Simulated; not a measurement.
# Run report: CuB₁₆P₁₆, nudged elastic band (part 2 of 3)

Continued. System: CuB₁₆P₁₆ (defect cell, 33 atoms in the cell). Method: DFT PBE, scalar-relativistic, plane waves, PAW, no spin polarisation; cutoff 420 eV, 2×2×2 k-mesh, Gaussian smearing of 0.02 eV. The structure derives from a Materials Project entry. It belongs to a series of runs on one base structure; here: climbing-image band for the jump of Cu by 2.65 A.

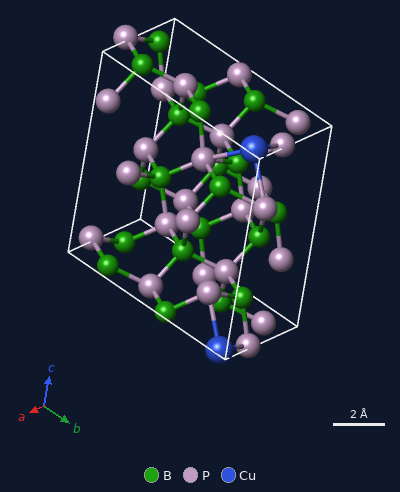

**Figure 1.** The starting structure (ball-and-stick view of the cell of the calculation, seen slightly off an axis).

### Log, continued
```
NEB image 2
preconditioner: auto → Resta (q_TF=auto, 2.333 Å⁻¹)  ε∞=5.5  [insulator: Δε(μ)=0.094 eV  Ē_g=10.595 eV  σ=0.020 eV  W_gap=0.50  n_scr=78 (ndim 8)  ℏωp=22.6 eV  f_vac=0.000  D(μ)=28.22/eV (n_scr^D=306)  ε∞_Penn≈5.5]
SCF 29 converged in 7 iterations: F = -21218.452579 eV  dr2 = 6.70e-8
NEB image 3
preconditioner: auto → Resta (q_TF=auto, 2.333 Å⁻¹)  ε∞=5.6  [insulator: Δε(μ)=0.087 eV  Ē_g=10.570 eV  σ=0.020 eV  W_gap=1.00  n_scr=78 (ndim 8)  ℏωp=22.6 eV  f_vac=0.000  D(μ)=0.25/eV (n_scr^D=0)  ε∞_Penn≈5.6]
SCF 30 converged in 5 iterations: F = -21218.171051 eV  dr2 = 2.08e-8
NEB image 4
preconditioner: auto → Resta (q_TF=auto, 2.333 Å⁻¹)  ε∞=5.6  [insulator: Δε(μ)=0.088 eV  Ē_g=10.539 eV  σ=0.020 eV  W_gap=1.00  n_scr=78 (ndim 8)  ℏωp=22.6 eV  f_vac=0.000  D(μ)=0.22/eV (n_scr^D=0)  ε∞_Penn≈5.6]
SCF 31 converged in 5 iterations: F = -21218.372710 eV  dr2 = 1.36e-8
NEB image 5
iter 1 solved again at ethr=3.78e-9 eV; its pass at ethr=3.10e-3 eV (dr2=5.55e-6 eV) is discarded
SCF iter   1: F=—  HF=-21218.821370 eV  |F-HF|=—  |Δ(HF+E_count)|=         —  Δρ=4.51e-5  dr2=5.64e-6  ethr=3.78e-9  ⟨swp⟩=3.0  Hψ=1512  notcnv=0
SCF iter   2: F=—  HF=-21218.821372 eV  |F-HF|=—  |Δ(HF+E_count)|=   1.09e-6  Δρ=2.32e-5  dr2=1.19e-6  ethr=3.78e-9  ⟨swp⟩=2.2  Hψ=603  notcnv=0
SCF iter   3: F=—  HF=-21218.821371 eV  |F-HF|=—  |Δ(HF+E_count)|=   1.22e-7  Δρ=1.12e-5  dr2=3.26e-7  ethr=8.11e-10  ⟨swp⟩=2.2  Hψ=708  notcnv=0
SCF iter   4: F=—  HF=-21218.821371 eV  |F-HF|=—  |Δ(HF+E_count)|=   2.19e-8  Δρ=8.80e-6  dr2=1.94e-7  ethr=6.80e-11  ⟨swp⟩=5.0  Hψ=1245  notcnv=0
SCF iter   5: F=-21218.821371 eV  HF=-21218.821371 eV  |F-HF|=3.84e-8  |Δ(HF+E_count)|=   3.12e-8  Δρ=3.59e-6  dr2=3.33e-8  ethr=6.80e-11  ⟨swp⟩=3.0  Hψ=1315  notcnv=0
SCF 32 converged in 5 iterations: F = -21218.821371 eV  dr2 = 3.33e-8
NEB image 1
NSCF: frozen V_eff on 4 k-points
NEB image 2
NSCF: frozen V_eff on 4 k-points
NEB image 4
NSCF: frozen V_eff on 4 k-points
NEB image 5
NSCF: frozen V_eff on 4 k-points
NEB image 3
NSCF: frozen V_eff on 4 k-points
the band table was solved once a step of the walk had ended and its energy, with any forces and stress, was formed, with the checks that follow a solve (1933 applications of the Hamiltonian). They found nothing against the state; the energy, forces and stress were not computed again (output.eigenvalues in the input reference)
NEB iter   6: max|band force component| = 4.086e-2 eV/Å  barrier→ = 0.8676 eV  barrier← = 0.8676 eV  CI = image 3  Δτ_max = 0.0000 Å  (27 SCF iters)
```

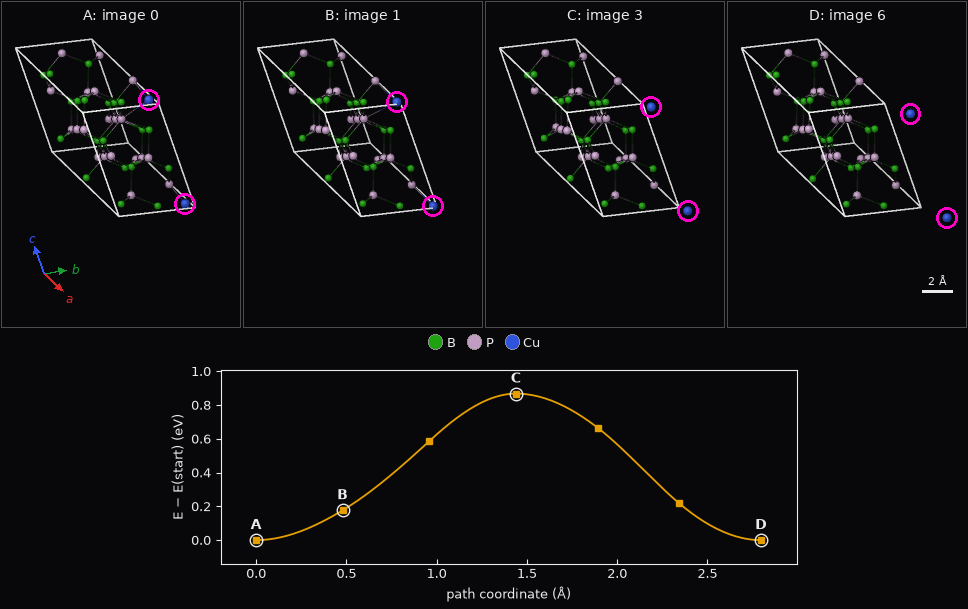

**Figure 2.** Images of the last band (counted from 0; ball-and-stick, reduced simulation cell, seen at an oblique angle), with the moving atom and its periodic copies ringed, above the energy along the path; the line is a cubic interpolation that uses the forces. The highest image is number 3, 0.868 eV above the start and 0.868 eV above the end (the climbing image); start and end have the same energy. The path is 2.80 Å long, and Cu33 moves most (2.65 Å). The band converged in 6 iterations.

```
SCF converged after 5 iterations
Free energy (F): -21218.171051 eV
Harris-Foulkes:  -21218.171051 eV  (|F-HF|=5.24e-9)
Internal energy: -21218.171000 eV  (E = F + TS)
E sigma→0 (E₀):  -21218.171026 eV
Entropy (-TS):   -0.000051 eV (-0.002 meV/atom)
Fermi energy:    11.520260 eV
--- Per-component energies (eV) ---
  E_band       = -100.699812
  E_kinetic    = 2260.882500
  E_local      = -8230.829488  (includes V_loc(G=0)·N_el)
  E_nonlocal   = 1112.222579
  E_hartree    = 3550.633573
  E_xc         = -1612.755810
  E_vxc        = -1731.606693  (∫ρ·V_xc dr)
  E_paw        = -12029.167111  (= ΣΔE_a)
  E_vpaw       = -612.645493  (= ΣTr[D̂ρ^β])
  E_aug_tail   = 0.000287  (compensation charges beyond the density's cutoff)
  E_ewald      = -6269.157530
  E_smearing   = -0.000051  (= −TS)
  E_closure    = 0.000000  (closes the sum)
  Σ components = -21218.171051   (vs F -21218.171051, Δ=0.00e0)
--- Forces (eV/Å), atoms counted from 1 ---
  atom   1  B     -0.00006078     0.00018842     0.00017864
  atom   2  B     -0.00019200    -0.00004250     0.00017756
  atom   3  B      0.00024077     0.00082800     0.00073255
  atom   4  B      0.00046513     0.00049267     0.00131894
  atom   5  B     -0.00003989     0.00002326    -0.00020334
  atom   6  B      0.00017151    -0.00009851    -0.00048863
  atom   7  B     -0.00059574    -0.00062407     0.00073441
  atom   8  B     -0.00019501    -0.00065010     0.00132038
  atom   9  B      0.00171150     0.00008631     0.00005572
  atom  10  B      0.00078277    -0.00152466     0.00006095
  atom  11  B     -0.00039888     0.00043477    -0.00009634
  atom  12  B      0.00508293    -0.00855220    -0.00156773
  atom  13  B     -0.00311566     0.00182577    -0.00202369
  atom  14  B      0.00130014    -0.00075456     0.00214242
  atom  15  B     -0.00057300     0.00012800    -0.00009589
  atom  16  B      0.00995612    -0.00013495    -0.00157632
  atom  17  P     -0.00198536    -0.00013941    -0.00053708
  atom  18  P     -0.00086873     0.00179211    -0.00053702
  atom  19  P      0.00100188     0.00190583     0.00157636
  atom  20  P     -0.00022702     0.00014903    -0.00106566
  atom  21  P      0.00045372    -0.00024236    -0.00455942
  atom  22  P      0.00144853    -0.00083885     0.00013674
  atom  23  P     -0.00115276    -0.00182121     0.00158833
  atom  24  P     -0.00024627     0.00012394    -0.00106794
  atom  25  P      0.00025696    -0.00052886     0.00023859
  atom  26  P      0.00058594     0.00004245     0.00023949
  atom  27  P      0.00013017     0.00044007    -0.00019336
  atom  28  P     -0.00052025     0.00090354    -0.00020538
  atom  29  P      0.00042072    -0.00024310    -0.00033900
  atom  30  P     -0.00034487     0.00020053     0.00046134
  atom  31  P     -0.00031650    -0.00033416    -0.00019448
  atom  32  P     -0.00104195    -0.00000235    -0.00020304
  atom  33  Cu    -0.01212866     0.00696399     0.00406379
  max |Σ_I F_I| component: 7.19e-5 eV/Å
--- Band table (eV) ---
  k-point 0: bands = ["-104.2447", "-61.7758", "-61.7698", "-61.3773", "-4.7761", "-4.7748", "-4.5877", "-4.4362", "-2.7906", "-2.7868", "-2.6014", "-2.4772", "-2.3847", "-2.3726", "-1.8161", "-1.6908", "-1.2872", "-1.2573", "-1.0817", "-1.0461", "0.6145", "0.8671", "1.3568", "1.4315", "1.8225", "1.9044", "2.0262", "2.1007", "2.4530", "2.4831", "2.5202", "2.6205", "3.0646", "3.1540", "3.5541", "3.7469", "4.3096", "4.4640", "4.5452", "4.7153", "4.9522", "4.9808", "5.0861", "5.2505", "5.5129", "5.6049", "5.6973", "5.7619", "5.7978", "5.8548", "6.0169", "6.0967", "6.3021", "6.4084", "6.4300", "6.6262", "6.6990", "6.7214", "6.7527", "6.8272", "6.9613", "7.0708", "7.4140", "7.5009", "7.6107", "7.9167", "7.9816", "8.0621", "8.2139", "8.2512", "8.4105", "8.4298", "8.6483", "11.3422", "11.5636", "11.6134", "11.9502", "12.0122", "12.3431", "12.4722", "12.5368", "12.8965", "13.0352", "13.3925", "13.5115", "13.5753", "13.5879", "13.6677", "13.6923", "14.0548", "14.2238", "14.2438", "14.3405", "14.4748", "14.5383", "15.0042", "15.0576", "15.1035", "15.2080", "15.2114", "15.2474", "15.3694", "15.4585", "15.5315", "15.5355", "15.7882", "15.9406"]
  k-point 1: bands = ["-104.2447", "-61.7758", "-61.7698", "-61.3773", "-5.5144", "-3.9271", "-3.8420", "-3.7630", "-3.7333", "-3.4619", "-2.7535", "-2.6685", "-2.3964", "-1.9719", "-1.9168", "-1.8509", "-1.8404", "-1.2654", "-1.0983", "-1.0958", "0.7308", "1.3968", "1.4545", "1.8415", "2.0195", "2.0449", "2.0520", "2.2752", "2.2757", "2.9507", "2.9580", "3.4839", "3.5818", "3.7801", "3.8221", "3.9491", "4.0322", "4.1102", "4.1148", "4.3628", "4.3703", "4.6855", "4.6864", "4.7669", "4.9780", "5.2495", "5.2674", "5.4221", "5.4363", "5.5338", "5.7601", "5.7692", "5.9377", "5.9404", "6.1087", "6.2181", "6.6942", "6.9883", "7.0448", "7.1146", "7.2032", "7.2331", "7.4028", "7.5462", "7.7046", "7.7555", "7.8824", "7.9048", "8.0168", "8.4556", "8.5089", "9.8027", "9.8564", "11.4769", "12.1803", "12.4382", "12.4699", "12.6234", "12.7067", "12.8120", "12.8993", "13.0475", "13.1340", "13.1410", "13.5469", "13.6304", "13.6745", "13.6833", "13.7730", "13.8208", "13.8767", "13.9138", "14.0422", "14.1983", "14.2178", "14.3136", "14.9548", "15.0433", "15.1634", "15.1770", "15.2450", "15.3177", "15.3519", "15.5807", "15.8460", "15.8921", "15.9628"]
  k-point 2: bands = ["-104.2447", "-61.7758", "-61.7698", "-61.3773", "-5.3457", "-4.4161", "-4.1307", "-3.9065", "-3.4507", "-3.0144", "-2.7587", "-2.5851", "-2.3572", "-2.3015", "-2.1645", "-1.6643", "-1.4547", "-1.0210", "-0.9843", "-0.7900", "0.9744", "1.0654", "1.3239", "1.3823", "1.4323", "1.6796", "1.9585", "2.3184", "2.3652", "2.7654", "2.8456", "2.9611", "3.0920", "3.3578", "3.7886", "3.9915", "4.1444", "4.3949", "4.4816", "4.6197", "4.6561", "4.7913", "4.9601", "5.0944", "5.2602", "5.5053", "5.6272", "5.7126", "5.7446", "5.7941", "5.9189", "6.1176", "6.2831", "6.4092", "6.5045", "6.6256", "6.7154", "6.7587", "6.8067", "6.8880", "6.9627", "7.0507", "7.1626", "7.2070", "7.3411", "7.4457", "7.5581", "7.9546", "8.1279", "8.2449", "8.5952", "8.9870", "9.4070", "11.5993", "11.8176", "12.3032", "12.3853", "12.5214", "12.6090", "12.8025", "12.8695", "13.0141", "13.0720", "13.1804", "13.2991", "13.4447", "13.5821", "13.6658", "13.7949", "13.9702", "14.0903", "14.2153", "14.2367", "14.3032", "14.5635", "14.6386", "14.7796", "14.8558", "14.8813", "15.0994", "15.2077", "15.3426", "15.6270", "15.7746", "15.9073", "15.9950", "16.0624"]
  k-point 3: bands = ["-104.2447", "-61.7758", "-61.7698", "-61.3773", "-5.3457", "-4.4161", "-4.1307", "-3.9065", "-3.4507", "-3.0144", "-2.7587", "-2.5851", "-2.3572", "-2.3015", "-2.1645", "-1.6643", "-1.4547", "-1.0210", "-0.9843", "-0.7900", "0.9744", "1.0654", "1.3239", "1.3823", "1.4323", "1.6796", "1.9585", "2.3184", "2.3652", "2.7654", "2.8456", "2.9611", "3.0920", "3.3578", "3.7886", "3.9915", "4.1444", "4.3949", "4.4816", "4.6197", "4.6561", "4.7913", "4.9601", "5.0944", "5.2602", "5.5053", "5.6272", "5.7126", "5.7446", "5.7941", "5.9189", "6.1176", "6.2831", "6.4092", "6.5045", "6.6256", "6.7154", "6.7587", "6.8067", "6.8880", "6.9627", "7.0507", "7.1626", "7.2070", "7.3411", "7.4457", "7.5581", "7.9546", "8.1279", "8.2449", "8.5952", "8.9870", "9.4070", "11.5993", "11.8176", "12.3032", "12.3853", "12.5214", "12.6090", "12.8025", "12.8695", "13.0141", "13.0720", "13.1804", "13.2991", "13.4447", "13.5821", "13.6658", "13.7949", "13.9702", "14.0903", "14.2152", "14.2367", "14.3032", "14.5635", "14.6386", "14.7796", "14.8558", "14.8813", "15.0994", "15.2077", "15.3426", "15.6270", "15.7746", "15.9073", "15.9950", "16.0624"]
this run last wrote the band of iteration 6 to [file]
--- NEB band (7 images, 6 band iterations, 225 SCF iterations) ---
  forward barrier  = 0.867582 eV
  backward barrier = 0.867582 eV
  lagrangian_above_aufbau_ev (what the smearing adds, to first order; not taken off the barriers): saddle image -0.000004 eV, end points -0.000003 and -0.000003 eV
  climbing image's point = of an order that was not read
  energies are F+E_penalty+E_count in eV, relative to image 0
  image     s (Å)  Δ vs image 0  max|band force component| (eV/Å)
      0    0.0000      0.000000                                 —
      1    0.4793      0.176874                          3.690e-3
      2    0.9588      0.586054                          4.086e-2
  *   3    1.4383      0.867582                          1.216e-2
      4    1.8913      0.665923                          5.898e-3
      5    2.3444      0.217262                          3.312e-3
      6    2.7974      0.000000                                 —
  climbing-image geometry (image 3):
  cell:  # Å, volume = 376.3455 Å³
    - [-4.7996152734, 2.7710591701, -5.3056159553]
    - [4.7996152734, -2.7710591701, -5.3056159553]
    - [-3.1997435155, -5.5421183402, 5.3056159553]
  atoms:
    - { symbol: B, position: [0.16590932510222728, 0.8337555360188456, 0.5004461848290239] }
    - { symbol: B, position: [0.6654631277574743, 0.33330927301336477, 0.499553824474764] }
    - { symbol: B, position: [0.2940727595329, 0.46232454400089484, 0.25481378640540187] }
    - { symbol: B, position: [0.7930269519554509, 0.9594006569036301, 0.2493532287585038] }
    - { symbol: B, position: [0.41996309621927463, 0.08197507720782082, 1.2918649627824408e-7] }
    - { symbol: B, position: [0.9176832855186523, 0.5862579950330056, 2.705218593579417e-8] }
    - { symbol: B, position: [0.03925903004389436, 0.20751086060161122, 0.745186088778433] }
    - { symbol: B, position: [0.543673818616477, 0.7100475386949909, 0.7506468332168859] }
    - { symbol: B, position: [0.567800642836608, 0.9107047222546005, 0.4835751533676145] }
    - { symbol: B, position: [0.08422572885185445, 0.42712946075895086, 0.5164246671064067] }
    - { symbol: B, position: [0.7089372858697979, 0.5409779656048959, 0.25081839316093674] }
    - { symbol: B, position: [0.21373542882958899, 0.042491615121005036, 0.2615665027831583] }
    - { symbol: B, position: [0.8250732255593668, 0.17524887408215295, 8.579137133479797e-7] }
    - { symbol: B, position: [0.34197350235974805, 0.6492869303801748, 1.0000000114027296] }
    - { symbol: B, position: [0.4581190080061768, 0.2901596196879583, 0.7491817602369375] }
    - { symbol: B, position: [0.9521689122928739, 0.7809245436242837, 0.7384331939215767] }
    - { symbol: P, position: [0.9780556223937746, 0.6471687607833583, 0.498874281272656] }
    - { symbol: P, position: [0.4791811345863309, 0.14829454208954912, 0.5011257002224996] }
    - { symbol: P, position: [0.1122718030802535, 0.29992861603142595, 0.2803712826821721] }
    - { symbol: P, position: [0.6071685206840646, 0.7679492985953829, 0.24846146552635515] }
    - { symbol: P, position: [0.25139845641928915, 0.8769964328364838, 6.417454203599959e-7] }
    - { symbol: P, position: [0.7269213817265945, 0.40109519295436646, 8.670376239194866e-8] }
    - { symbol: P, position: [0.8319001964380974, 0.019557462978856563, 0.7196280862164095] }
    - { symbol: P, position: [0.3587070844460074, 0.5194879227467898, 0.7515385798767475] }
    - { symbol: P, position: [0.3951439517701077, 0.7310883815173623, 0.5010322119089826] }
    - { symbol: P, position: [0.8941118289605308, 0.23005628024626568, 0.4989677491192316] }
    - { symbol: P, position: [0.5210085280959461, 0.3536782825734985, 0.25071601085502476] }
    - { symbol: P, position: [0.02180626587311224, 0.85478698902852, 0.25186313987741177] }
    - { symbol: P, position: [0.6493327359360112, 0.9804055276914545, 1.2325194659323913e-7] }
    - { symbol: P, position: [0.14426867888669753, 0.4745813398463364, 1.0000000168384455] }
    - { symbol: P, position: [0.2702925686925329, 0.10296226558395483, 0.7492840557300966] }
    - { symbol: P, position: [0.7699431115840132, 0.6029237430930068, 0.7481368165796048] }
    - { symbol: Cu, position: [1.0594523342242714, 1.0595830814652025, -8.910015328591689e-7] }
```

Run time: a run of the PBE path search behind this (33 atoms in its input) took 4.9 min on 4 threads of Arm Neoverse V1, with a peak memory of 2 GiB. Command: `dft run input.yaml --threads 4 --pin off --max-ram 10240MiB --backend cpu --events-out ev --progress --plain --runs-dir out`. The host was shared, so the time is rough. The program was a development build.
